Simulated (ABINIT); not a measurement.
# Optical-spectrum calculation of TaN (part 1 of 2)

TaN (Fm-3m, 2 atoms in the cell), computed with Kohn-Sham DFT of a periodic cell, PBEsol, PseudoDojo NC SR PBEsol v0.4.1 standard, no spin polarisation (ABINIT 10.8.3).

The structure derives from a Materials Project entry.

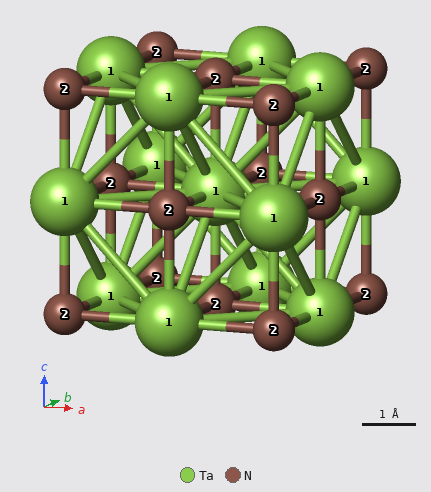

*The structure as given in the input (ball-and-stick view of the cell 4 times as large as that of the calculation, set on its symmetry axes, seen slightly off an axis; atoms are numbered from 1 in the order of the input). An atom can appear more than once, as a periodic image.*

Near neighbours in the periodic cell (some may lie outside the picture): Ta has 6 N at 2.19 Å and 12 Ta at 3.09 Å; N has 6 Ta at 2.19 Å.

Input:
```
# Datasets
ndtset 3

# Pseudopotentials
pp_dirpath "./"
pseudos "Ta.upf, N.upf"

# Structure
acell 3*1.0 Angstrom
rprim
     0.0000000000     2.1872911900     2.1872911900
     2.1872911900     0.0000000000     2.1872911900
     2.1872911900     2.1872911900     0.0000000000
ntypat 2
znucl 73 7
natom 2
typat 1 2
chkprim 0
chksymtnons 0
tolsym 1.0e-6
xred
            1/2            1/2            1/2
            0.0            0.0            0.0

# Plane-wave basis
ecut 42.0
ecutsm 0.5

# k points
ngkpt 6 6 6
nshiftk 4
shiftk
     0.5000000000     0.5000000000     0.5000000000
     0.5000000000     0.0000000000     0.0000000000
     0.0000000000     0.5000000000     0.0000000000
     0.0000000000     0.0000000000     0.5000000000
istwfk *1

# Exchange and correlation
ixc -116133

# Bands and occupations
occopt 3
tsmear 0.00183747

# SCF cycle
nstep 80

# Output
iomode 3
prteig 0
prtebands 0

# Dataset 1: ground state
nband1 13
tolvrs1 1.0e-12
prtden1 1
prtwf1 0
kptopt1 1

# Dataset 2: empty bands at fixed density
iscf2 -3
getden2 1
nband2 25
nbdbuf2 4
tolwfr2 1.0e-12
nstep2 120
prtden2 0
kptopt2 1

# Dataset 3: wave functions and velocity matrix elements in the full zone
optdriver3 8
wfk_task3 "wfk_optics_fullbz"
getwfk3 2
nband3 21
kptopt3 1
prtevk3 1
inclvkb3 2
```

File optic.abi:
```
&FILES
 ddkfile_1 = 'runo_DS3_1_EVK.nc',
 ddkfile_2 = 'runo_DS3_2_EVK.nc',
 ddkfile_3 = 'runo_DS3_3_EVK.nc',
 wfkfile = 'runo_DS3_WFK.nc'
/
&PARAMETERS
 broadening = 0.007350,
 domega = 0.002,
 maxomega = 0.8,
 scissor = 0.000000,
 tolerance = 0.002
/
&COMPUTATIONS
 num_lin_comp = 1,
 lin_comp = 11,
 num_nonlin_comp = 0
/
```

Machine: 1 thread of Intel Xeon @ 2.50GHz (Skylake/Cascade Lake), 64 GiB of memory available, shared host.

Launched with:
```bash
abinit run.abi > log 2>&1
optic optic.abi > optic.log 2>&1
```

Log:
```
.Version 10.8.3 of ABINIT
 DATASET    1 : space group Fm -3 m (#225); Bravais cF (face-center cubic)
================================================================================
 Values of the parameters that define the memory need for DATASET  1.
     intxc =       0    ionmov =       0      iscf =       7    lmnmax =       8
     lnmax =       8     mgfft =      36  mpssoang =       4    mqgrid =    3001
     natom =       2  nloc_mem =       1    nspden =       1   nspinor =       1
    nsppol =       1      nsym =      48    n1xccc =    2501    ntypat =       2
    occopt =       3   xclevel =       2
       mpw =        1852          nfft =       46656          nkpt =          28
================================================================================
================================================================================

 DATASET    2 : space group Fm -3 m (#225); Bravais cF (face-center cubic)
================================================================================
 Values of the parameters that define the memory need for DATASET  2.
     intxc =       0    ionmov =       0      iscf =      -3    lmnmax =       8
     lnmax =       8     mgfft =      36  mpssoang =       4    mqgrid =    3001
     natom =       2  nloc_mem =       1    nspden =       1   nspinor =       1
    nsppol =       1      nsym =      48    n1xccc =    2501    ntypat =       2
    occopt =       3   xclevel =       2
       mpw =        1852          nfft =       46656          nkpt =          28
================================================================================
================================================================================

 DATASET    3 : space group Fm -3 m (#225); Bravais cF (face-center cubic)
================================================================================
 Values of the parameters that define the memory need for DATASET  3.
     intxc =       0    ionmov =       0      iscf =       7    lmnmax =       8
     lnmax =       8     mgfft =      36  mpssoang =       4    mqgrid =    3001
     natom =       2  nloc_mem =       1    nspden =       1   nspinor =       1
    nsppol =       1      nsym =      48    n1xccc =    2501    ntypat =       2
    occopt =       3   xclevel =       2
       mpw =        1852          nfft =       46656          nkpt =          28
================================================================================
================================================================================

--------------------------------------------------------------------------------
------------- Echo of variables that govern the present computation ------------
--------------------------------------------------------------------------------
 -outvars: echo values of preprocessed input variables --------
            acell      1.8897261259E+00  1.8897261259E+00  1.8897261259E+00 Bohr
              amu      1.80947900E+02  1.40067400E+01
          chkprim           0
      chksymtnons           0
             ecut      4.20000000E+01 Hartree
           ecutsm      5.00000000E-01 Hartree
           getden1          0
           getden2          1
           getden3          0
           getwfk1          0
           getwfk2          0
           getwfk3          2
             iscf1          7
             iscf2         -3
             iscf3          7
              ixc     -116133
           jdtset        1    2    3
         kptrlatt        6   -6    6     -6    6    6     -6   -6    6
          kptrlen      4.96005757E+01
            natom           2
            nband1         13
            nband2         25
            nband3         21
           nbdbuf1          0
           nbdbuf2          4
           nbdbuf3          0
           ndtset           3
            ngfft          36      36      36
             nkpt          28
            nstep1         80
            nstep2        120
            nstep3         80
             nsym          48
           ntypat           2
           occopt           3
        optdriver1          0
        optdriver2          0
        optdriver3          8
           prtden1          1
           prtden2          0
           prtden3          1
        prtebands           0
           prteig           0
           prtevk1          0
           prtevk2          0
           prtevk3          1
            prtwf1          0
            prtwf2          1
            prtwf3          1
            rprim      0.0000000000E+00  2.1872911900E+00  2.1872911900E+00
                       2.1872911900E+00  0.0000000000E+00  2.1872911900E+00
                       2.1872911900E+00  2.1872911900E+00  0.0000000000E+00
           shiftk      5.00000000E-01  5.00000000E-01  5.00000000E-01
          spgroup         225
           tolsym      1.00000000E-06
           tolvrs1     1.00000000E-12
           tolvrs2     0.00000000E+00
           tolvrs3     0.00000000E+00
           tolwfr1     0.00000000E+00
           tolwfr2     1.00000000E-12
           tolwfr3     0.00000000E+00
           tsmear      1.83747000E-03 Hartree
            typat      1  2
         wfk_task1          0
         wfk_task2          0
         wfk_task3          7
           xangst      2.1872911900E+00  2.1872911900E+00  2.1872911900E+00
                       0.0000000000E+00  0.0000000000E+00  0.0000000000E+00
            xcart      4.1333813067E+00  4.1333813067E+00  4.1333813067E+00
                       0.0000000000E+00  0.0000000000E+00  0.0000000000E+00
             xred      5.0000000000E-01  5.0000000000E-01  5.0000000000E-01
                       0.0000000000E+00  0.0000000000E+00  0.0000000000E+00
            znucl       73.00000    7.00000

================================================================================

 chkinp: Checking input parameters for consistency, jdtset=   1.

 chkinp: Checking input parameters for consistency, jdtset=   2.

 chkinp: Checking input parameters for consistency, jdtset=   3.

================================================================================
== DATASET  1 ==================================================================

--- !DatasetInfo
iteration_state: {dtset: 1, }
dimensions: {natom: 2, nkpt: 28, mband: 13, nsppol: 1, nspinor: 1, nspden: 1, mpw: 1852, }
cutoff_energies: {ecut:  42.0, pawecutdg:  -1.0, }
electrons: {nelect:   1.80000000E+01, charge:   0.00000000E+00, occopt:   3.00000000E+00, tsmear:   1.83747000E-03, }
meta: {optdriver: 0, ionmov: 0, optcell: 0, iscf: 7, paral_kgb: 0, }
...

 Real(R)+Recip(G) space primitive vectors, cartesian coordinates (Bohr,Bohr^-1):
 R(1)=  0.0000000  4.1333813  4.1333813  G(1)= -0.1209663  0.1209663  0.1209663
 R(2)=  4.1333813  0.0000000  4.1333813  G(2)=  0.1209663 -0.1209663  0.1209663
 R(3)=  4.1333813  4.1333813  0.0000000  G(3)=  0.1209663  0.1209663 -0.1209663
 Unit cell volume ucvol=  1.4123633E+02 bohr^3
 Angles (23,13,12)=  6.00000000E+01  6.00000000E+01  6.00000000E+01 degrees

 getcut: wavevector=  0.0000  0.0000  0.0000  ngfft=  36  36  36
         ecut(hartree)=     42.000   => boxcut(ratio)=   2.11102

--- Pseudopotential description ------------------------------------------------
- pspini: atom type   1  psp file is ./Ta.upf
  73.00000  13.00000  180301                  znucl, zion, pspdat
12 -116133 3 -1 1432                          pspcod,pspxc,lmax,lloc,mmax
     nproj     2     2     2     2

- pspini: atom type   2  psp file is ./N.upf
   7.00000   5.00000  180301                  znucl, zion, pspdat
12 -116133 1 -1 1058                          pspcod,pspxc,lmax,lloc,mmax
     nproj     2     2     0     0

   4.85512038E+02                                ecore*ucvol(ha*bohr**3)
--------------------------------------------------------------------------------

================================================================================

--- !BeginCycle
iteration_state: {dtset: 1, }
solver: {iscf: 7, nstep: 80, nline: 4, wfoptalg: 0, }
tolerances: {tolvrs: 1.00E-12, }
...

     iter   Etot(hartree)      deltaE(h)  residm     vres2
 ETOT  1  -75.329212503840    -7.533E+01 1.298E-01 7.495E+02
 ETOT  2  -75.236537176608     9.268E-02 3.547E-02 1.345E+03
 ETOT  3  -75.494450098230    -2.579E-01 1.175E-02 6.433E+00
 ETOT  4  -75.495919162321    -1.469E-03 3.324E-03 6.657E-01
 ETOT  5  -75.496044163726    -1.250E-04 2.882E-03 3.759E-02
 ETOT  6  -75.496050283919    -6.120E-06 5.257E-04 6.421E-04
 ETOT  7  -75.496050415019    -1.311E-07 4.169E-04 8.063E-05
 ETOT  8  -75.496050433462    -1.844E-08 1.142E-04 1.006E-07
 ETOT  9  -75.496050433497    -3.520E-11 6.533E-05 1.855E-09
 ETOT 10  -75.496050433499    -1.862E-12 6.577E-05 1.114E-10
 ETOT 11  -75.496050433496     2.743E-12 4.007E-05 5.158E-13

 At SCF step   11       vres2   =  5.16E-13 < tolvrs=  1.00E-12 =>converged.

 Cartesian components of stress tensor (hartree/bohr^3)
  sigma(1 1)=  1.47976152E-05  sigma(3 2)=  0.00000000E+00
  sigma(2 2)=  1.47976152E-05  sigma(3 1)=  0.00000000E+00
  sigma(3 3)=  1.47976152E-05  sigma(2 1)=  0.00000000E+00
```
